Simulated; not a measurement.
**Run report: WN, single-point calculation**

System: WN (P-6m2, 2 atoms in the cell).
Method: DFT r2SCAN, scalar-relativistic, plane waves, PAW (harder set).

The structure derives from a Materials Project entry. The run did not end well. It belongs to a series of runs on one base structure; here: input drawn at random. Figures and captions count atoms from 1; the log counts them from 0 in places.

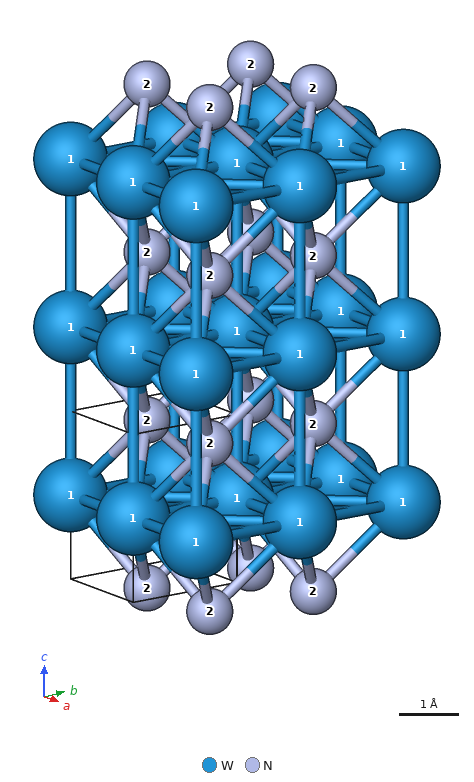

The structure as given in the input (ball-and-stick view of the cell of the calculation, repeated 2 × 2 × 3, seen slightly off an axis; atoms are numbered from 1 in the order of the input). Near neighbours in the crystal (not all of them lie inside the picture): W has 6 N at 2.21 Å and 8 W at 2.88 to 2.91 Å; N has 6 W at 2.21 Å.

**What the run reported**

| quantity | value |
| --- | --- |
| outcome | stopped at the time limit |
| space group (tolerance 0.01 Å) | P-6m2 (187) |
| electrons treated | 33 |
| free energy | −18248.5905 eV |
| Fermi energy | 26.807 eV |
| pressure | −14.35 GPa |
| largest force (length of the vector) | under 0.001 eV/Å |
| hardware | 1 thread of an x86-64 CPU, shared host |
| wall time | 45 s |
| peak memory | 0.49 GiB |

**What went wrong**

The run was cut off by its time limit, so the output is incomplete. The program warns: an analysis step after the SCF failed; the cutoff is below the recommended one.

**Input file**
```yaml
crystal:
  lattice:
    - [2.8760344277, 0.0, 0.0]
    - [-1.4380172138, 2.4907188765, 0.0]
    - [0.0, 0.0, 2.908033]
  atoms:
    - { symbol: W, position: [0.0, 0.0, 0.5] }
    - { symbol: "N", position: [0.6666666667, 0.3333333333, 0.0] }
basis:
  ecutwfc: 400
  ecutrho_ratio: 6
kpoints:
  mp_grid: { kspacing: 1.0 }
hamiltonian:
  xc: r2scan
  pseudopotentials: { kind: paw, source: dft }
scf:
  occupations: { method: gaussian, width: 0.1 }
output:
  forces: true
  stress: true
  eigenvalues: true
  optics: { e_range: [0, 10], sigma: 0.2 }
```

Launched with:
```bash
dft run input.yaml --threads 1 --pin off --max-ram 1331MiB --backend cpu --events-out ev --progress --plain --runs-dir out
```

**Log**
```
Warning: basis.ecutwfc = 400 eV is below the records' recommended 950 eV, and the density's cutoff is lower with it unless basis.ecutrho_ratio is high enough to keep the records' density cutoff: compare with a run at a higher cutoff
Warning: basis.ecutrho_ratio = 6 (ecutrho = 2400 eV) is below the records' recommended 3800 eV
Engine: dft, x86_64-unknown-linux-gnu
Pseudopotentials: kind: paw
Pseudopotential: W, paw, valence charge 28, recommended cutoff 950 eV (meta_gga), W.paw
Pseudopotential: N, paw, valence charge 5, recommended cutoff 870 eV (normal), N.paw
Functional definition: r2SCAN
  parameter k0 = 0.174
  parameter k1 = 0.065
  parameter a1 = 4.9479
  exchange = r2scan_x(k0 = k0, k1 = k1, a1 = a1)
  correlation = r2scan_c
Crystal: 2 atoms, lattice volume = 20.831 Å³
Basis set: ecut = 400 eV, 393 PW (Γ), exchange–correlation on 96×96×96 points (64 copies of the dense FFT grid, shifted against one another)
Bands: 21, of which v1, the nominal top of the filled ones, is band 17 counted from 1 (16 counted from 0)
Symmetry: 12 space group operations
Space group: P-6m2 (ITA 187), of the structure as read, at distance tolerance 2.8e-5 Å
k-points: 6 of 27 (time reversal used)
Non-local potential: W, projectors of the file, l = 0: 3, l = 1: 3, l = 2: 2, l = 3: 3
Non-local potential: N, projectors of the file, l = 0: 2, l = 1: 2, l = 2: 1, l = 3: 1
PAW form: soft (Blöchl's): semilocal exchange-correlation on the pseudo side does not see the compensation charge
PAW frozen core: W, regenerated for the run's functional (the file was generated under x = pbe(κ = 0.804, μ = 0.2195149727645171), c = pbe(β = 0.06672455060314922))
PAW frozen core: N, regenerated for the run's functional (the file was generated under x = pbe(κ = 0.804, μ = 0.2195149727645171), c = pbe(β = 0.06672455060314922))
PAW one-centre angular grid: W, 974 points (default); XC on 224 Gauss nodes
PAW one-centre angular grid: N, 302 points (default); XC on 160 Gauss nodes
Initial density: superposition of atomic densities (chi_scale 0.1, normalization cell, long waves kept (reshape's long-wave potential 0.00 eV rms))
Initial wavefunctions: pseudopotential atomic-orbital guess
Functional: x = r2scan, c = r2scan; τ floored in thin density (d = 2e-4 eV/Å³)
SCF iter   1: F=—  HF=-18249.043483 eV  |F-HF|=—  |Δ(HF+E_count)|=         —  Δρ=9.96e-2  dr2=1.41e0  dr2_τ=8.90e-1  ethr=3.10e-3  ⟨swp⟩=5.0  Hψ=590  notcnv=0
preconditioner: auto → none  [insulator: Δε(μ)=0.313 eV  Ē_g=26.934 eV  σ=0.100 eV  W_gap=0.58  n_scr=8 (ndim 8)  ℏωp=45.3 eV  f_vac=0.000  D(μ)=2.45/eV (n_scr^D=28)  ε∞_Penn≈3.8]
SCF iter   2: F=—  HF=-18248.741293 eV  |F-HF|=—  |Δ(HF+E_count)|=   3.02e-1  Δρ=7.93e-2  dr2=1.12e0  dr2_τ=5.29e-1  ethr=3.10e-3  ⟨swp⟩=3.0  Hψ=315  notcnv=0  defer=1
SCF iter   3: F=—  HF=-18248.618333 eV  |F-HF|=—  |Δ(HF+E_count)|=   1.23e-1  Δρ=4.27e-2  dr2=3.25e-1  dr2_τ=1.45e-1  ethr=3.10e-3  ⟨swp⟩=2.0  Hψ=202  notcnv=0  defer=2
SCF iter   4: F=—  HF=-18248.592646 eV  |F-HF|=—  |Δ(HF+E_count)|=   2.57e-2  Δρ=1.67e-2  dr2=3.81e-2  dr2_τ=1.28e-2  ethr=9.86e-4  ⟨swp⟩=2.0  Hψ=188  notcnv=0  defer=2
SCF iter   5: F=—  HF=-18248.589898 eV  |F-HF|=—  |Δ(HF+E_count)|=   2.75e-3  Δρ=4.73e-3  dr2=1.99e-3  dr2_τ=5.88e-4  ethr=1.16e-4  ⟨swp⟩=2.0  Hψ=246  notcnv=0  defer=2
SCF iter   6: F=—  HF=-18248.590463 eV  |F-HF|=—  |Δ(HF+E_count)|=   5.65e-4  Δρ=9.13e-4  dr2=9.97e-5  dr2_τ=1.38e-5  ethr=6.03e-6  ⟨swp⟩=2.0  Hψ=223  notcnv=0  defer=2
SCF iter   7: F=—  HF=-18248.590472 eV  |F-HF|=—  |Δ(HF+E_count)|=   8.49e-6  Δρ=2.21e-4  dr2=5.51e-6  dr2_τ=9.31e-7  ethr=3.02e-7  ⟨swp⟩=2.3  Hψ=217  notcnv=0  defer=2
SCF iter   8: F=—  HF=-18248.590485 eV  |F-HF|=—  |Δ(HF+E_count)|=   1.29e-5  Δρ=3.60e-5  dr2=1.13e-7  dr2_τ=2.33e-8  ethr=1.67e-8  ⟨swp⟩=2.0  Hψ=154  notcnv=0  defer=2
SCF iter   9: F=—  HF=-18248.590483 eV  |F-HF|=—  |Δ(HF+E_count)|=   1.29e-6  Δρ=3.96e-6  dr2=1.36e-9  dr2_τ=1.90e-10  ethr=3.42e-10  ⟨swp⟩=2.0  Hψ=226  notcnv=0  defer=2
SCF iter  10: F=—  HF=-18248.590483 eV  |F-HF|=—  |Δ(HF+E_count)|=   1.25e-9  Δρ=2.92e-7  dr2=1.03e-11  dr2_τ=2.08e-12  ethr=4.14e-12  ⟨swp⟩=2.0  Hψ=223  notcnv=0  defer=2
SCF iter  11: F=-18248.590483 eV  HF=-18248.590483 eV  |F-HF|=7.28e-12  |Δ(HF+E_count)|=  2.18e-11  Δρ=4.96e-8  dr2=5.06e-13  dr2_τ=1.24e-13  ethr=1.00e-12  ⟨swp⟩=7.3  Hψ=537  notcnv=0
SCF 1 converged in 11 iterations: F = -18248.590483 eV  dr2 = 5.06e-13
  greatest PAW one-centre occupation: 1.047 electrons in one spin orbital (limit 2), on the W atom at site 0 (counted from 0), in its partial waves of l = 0
```

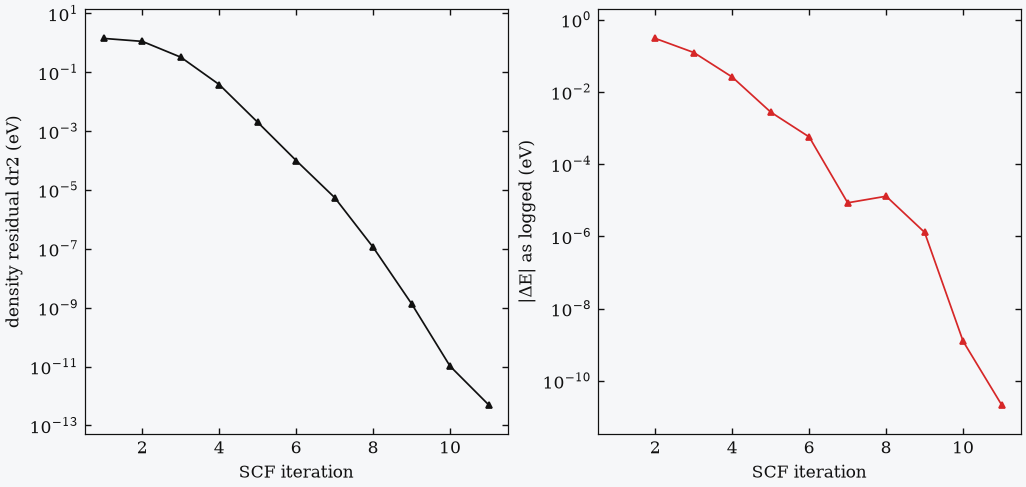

Convergence of the self-consistent field: density residual dr2 and size of the energy change against the SCF iteration. The residual falls at every step. The field converged; the run failed or was cut off later.

```
Optics k sum: 0 of 6 k-points
Optics k sum: 1 of 6 k-points
Optics k sum: 2 of 6 k-points
Optics k sum: 3 of 6 k-points
Optics k sum: 4 of 6 k-points
Optics k sum: 5 of 6 k-points
Optics k sum: 6 of 6 k-points
Optics k sum: 0 of 6 k-points
Optics k sum: 1 of 6 k-points
Optics k sum: 2 of 6 k-points
Optics k sum: 3 of 6 k-points
Optics k sum: 4 of 6 k-points
Optics k sum: 5 of 6 k-points
Optics k sum: 6 of 6 k-points
Optics k sum: 0 of 6 k-points
Optics k sum: 1 of 6 k-points
Optics k sum: 2 of 6 k-points
Optics k sum: 3 of 6 k-points
Optics k sum: 4 of 6 k-points
Optics k sum: 5 of 6 k-points
Optics k sum: 6 of 6 k-points
Optics k sum: 0 of 6 k-points
Optics k sum: 1 of 6 k-points
Optics k sum: 2 of 6 k-points
Optics k sum: 3 of 6 k-points
Optics k sum: 4 of 6 k-points
Optics k sum: 5 of 6 k-points
Optics k sum: 6 of 6 k-points
WARN: the run was ended behind the SCF: a stop after 0 completed k-points of the solves for the bands left out of the optical sum. The result of record stands; what else was asked for is given out only as far as it was finished by then, or is formed of that. The run will not end as completed
SCF converged after 11 iterations
Free energy (F): -18248.590483 eV
Harris-Foulkes:  -18248.590483 eV  (|F-HF|=7.28e-12)
Internal energy: -18248.567895 eV  (E = F + TS)
E sigma→0 (E₀):  -18248.579189 eV
Entropy (-TS):   -0.022588 eV (-11.294 meV/atom)
Fermi energy:    26.807303 eV
--- Per-component energies (eV) ---
  E_band       = -78.033659
  E_kinetic    = 993.607174
  E_local      = -9409.472794  (includes V_loc(G=0)·N_el)
  E_nonlocal   = 1727.196441
  E_hartree    = 3055.683667
  E_xc         = -338.990121
  E_vxc        = -456.947064  (∫ρ·V_xc dr)
  E_paw        = -7705.922216  (= ΣΔE_a)
  E_vpaw       = 925.916248  (= ΣTr[D̂ρ^β])
  E_aug_tail   = 0.000007  (compensation charges beyond the density's cutoff)
  E_vtau       = 30.299030  (kinetic-family band-sum trace: ∫τ·v_τ [+ j·A + Jᵃ·Aᵃ] dr)
  E_ewald      = -6570.127816
  E_core_change = -0.542238  (= ΣΔE_core)
  E_smearing   = -0.022588  (= −TS)
  E_closure    = 0.000000  (closes the sum)
  Σ components = -18248.590483   (vs F -18248.590483, Δ=0.00e0)
--- Forces (eV/Å), atoms counted from 1 ---
  atom   1  W     -0.00000000     0.00000000     0.00000000
  atom   2  N      0.00000000    -0.00000000     0.00000000
  max |Σ_I F_I| component: 2.96e-16 eV/Å
--- Stress (GPa, compression-positive) ---
      -18.748820       0.000000       0.000000
        0.000000     -18.748820       0.000000
        0.000000       0.000000      -5.557783
  P = ⅓ Tr σ = -14.3518 GPa (-143.518 kbar)
--- Band table (eV; the first three rows and the last of 6) ---
  k-point 0: bands = ["-52.1290", "-15.3867", "-14.9777", "-14.9777", "-6.4528", "-6.4528", "-6.2738", "-6.2653", "-6.2653", "-6.1388", "-5.9423", "5.7907", "19.7265", "20.0321", "20.0321", "21.5440", "27.4870", "27.6804", "27.6804", "27.9017", "27.9017"]
  k-point 1: bands = ["-52.0938", "-15.8520", "-14.9381", "-14.9381", "-6.1490", "-5.7364", "-5.3224", "-5.2723", "-5.2723", "-5.2160", "-5.2160", "7.4762", "16.0084", "20.7801", "20.7801", "24.2878", "24.2878", "24.8696", "28.5459", "28.5459", "30.5930"]
  k-point 2: bands = ["-52.0671", "-15.6617", "-15.2902", "-15.1322", "-5.7919", "-5.7774", "-5.7123", "-5.5897", "-5.5574", "-5.5260", "-4.8631", "7.4805", "16.8038", "19.5015", "20.9747", "21.3308", "26.8226", "26.9602", "28.5235", "29.5047", "31.5131"]
  k-point 5: bands = ["-52.0235", "-15.6466", "-15.5605", "-15.5179", "-6.2786", "-6.1810", "-6.1760", "-5.9934", "-5.9932", "-5.8498", "-5.4939", "8.1033", "16.7905", "17.9874", "19.4558", "23.4291", "27.7042", "28.5171", "30.3051", "30.6484", "34.6737"]
Error: SIGTERM received: cancelled by the caller after 0 completed k-points of the solves for the bands left out of the optical sum, in an analysis behind the self-consistent cycle: that cycle's result was reported, and what else the deck asks for behind it is given out only as far as it was finished by then, or is formed of that: a new run makes the rest, from the state that this one saved, where it saved one
```
